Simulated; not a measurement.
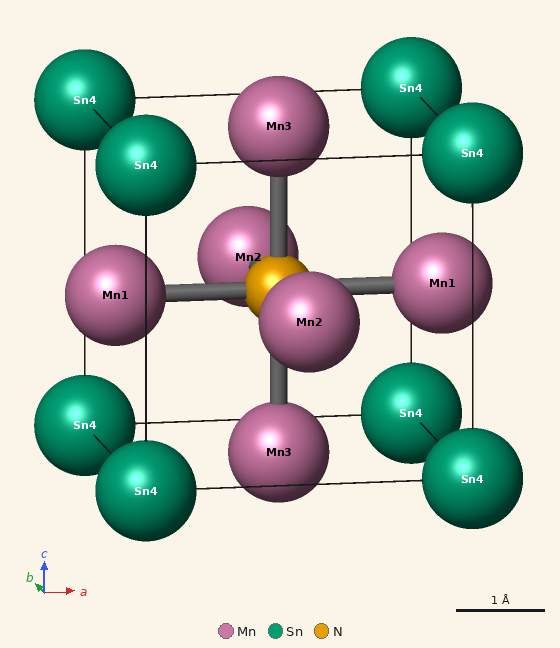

Reference structure: a crystal of Mn3SnN (set up in Pm-3m). Style: ball-and-stick. Shown: the cell of the calculation, slightly off an axis.

Level of theory: DFT PBEsol, scalar-relativistic, plane waves, PAW. Set-up: plane-wave cutoff 420 eV; k-point mesh 10 × 10 × 10; occupations gaussian; smearing width 0.1 eV; collinear spin.

Change: All lengths are scaled by +1.0 % (volume +3.0 %), the atoms keeping their fractional coordinates. No relaxation follows.

Input
```yaml
crystal:
  lattice:
    - [3.8544630787, 0.0, 0.0]
    - [0.0, 3.8544630787, 0.0]
    - [0.0, 0.0, 3.8544630787]
  atoms:
    - { symbol: Mn, position: [0.0, 0.5, 0.5], spin: 0.83 }
    - { symbol: Mn, position: [0.5, 0.0, 0.5], spin: 0.83 }
    - { symbol: Mn, position: [0.5, 0.5, 0.0], spin: 0.83 }
    - { symbol: Sn, position: [0.0, 0.0, 0.0] }
    - { symbol: "N", position: [0.5, 0.5, 0.5] }
basis:
  ecutwfc: 420
kpoints:
  mp_grid: { grid: [10, 10, 10] }
hamiltonian:
  xc: pbesol
scf:
  occupations: { method: gaussian, width: 0.1 }
output:
  forces: true
  stress: true
  eigenvalues: true
  populations: true
magnetization:
  spin_polarized: true
```

Run as
```bash
dft run input.yaml --threads 1 --pin off --max-ram 2560MiB --backend cpu --events-out ev --progress --plain --runs-dir out
```

What is the effect?

Answer. It costs 7.0 meV per atom. The pressure goes from 0.0 to −6.6 GPa. All forces vanish by symmetry. The absolute magnetisation per cell goes from 2.80 to 3.10 μB (net moment 2.44 and 2.69 μB). Some distances before and after: Mn–N 1.908 → 1.927 Å. The space group stays Pm-3m (No. 221).

Wall times with 5 atoms in the input: PBEsol single point, 31 s; PBEsol cell relaxation, 85 s. They ran on one thread of Arm Neoverse V1. Each time covers all that its run computed. The hosts were shared with other jobs. The program was a development build.
